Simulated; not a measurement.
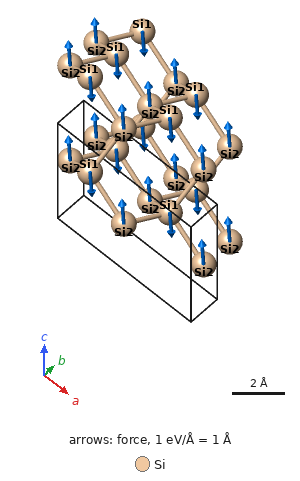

Starting geometry of solid Si (set up in P-1) with the computed forces as blue arrows. The picture is a ball-and-stick view of the conventional cell (2 times the calculation's cell), repeated 1 × 2 × 2 with one cell outlined, seen slightly off an axis. Lengths and directions refer to the drawn axes.

These are results of DFT, LDA, PAW with the program's default frozen-core files, scalar-relativistic; changed: scf.occupations.method = "cold", scf.occupations.width = 0.05, not measurements.

Input file:
```yaml
crystal:
  lattice:
    - [0.0, 2.71356, 2.71356]
    - [2.71356, 0.0, 2.71356]
    - [2.71356, 2.71356, 0.0]
  atoms:
    - { symbol: Si, position: [0.74479063, 0.75596142, 0.73405312] }
    - { symbol: Si, position: [0.49871124, 0.48495309, 0.50893199] }
kpoints:
  mp_grid: { grid: [7, 7, 7] }
scf:
  occupations: { method: cold, width: 0.05 }
hamiltonian:
  xc: lda
  pseudopotentials: { kind: paw }
output:
  forces: true
  stress: true
  efg: { contact_densities: true }
  write_density: true
  write_potential: true
  elf: true
  volumetric_format: npy
relax:
  f_tol: 0.01
  max_steps: 80
```

Command:
```bash
dft run input.yaml --threads 1 --pin off --max-ram 2048MiB --backend cpu --events-out ev --progress --plain --runs-dir out
```

> What follows when this structure is relaxed?

It isn't relaxed: the largest force vector, on Si atoms, is 1.14 eV/Å. The atoms end up moving mostly along the starting forces (cosine between the two patterns 0.99). The largest moves, 0.046 Å, are those of Si1 and Si2. Si1 goes roughly along [0 1 −3]. The cell stays as it was. Among the contacts that change: Si1–Si2 2.428 → 2.350 Å, Si1–Si2 (another image) 2.285 → 2.350 Å, Si1–Si2 (another image) 2.327 → 2.350 Å, Si1–Si2 (another image) 2.364 → 2.350 Å. Bond angles that change, for instance: Si2–Si1–Si2 112.6° → 109.5°, Si2–Si1–Si2 106.4° → 109.5°. The space group (tolerance 0.01 Å) goes from P-1 (No. 2) to Fd-3m (No. 227). Over 2 accepted moves (3 points after the start) the energy falls by 53.6 meV per cell of the calculation. The largest force component goes from 0.99 to 0.0041 eV/Å. 1 step only repeated the SCF at the same geometry. The run took of the order of 12 core-seconds on a shared host.
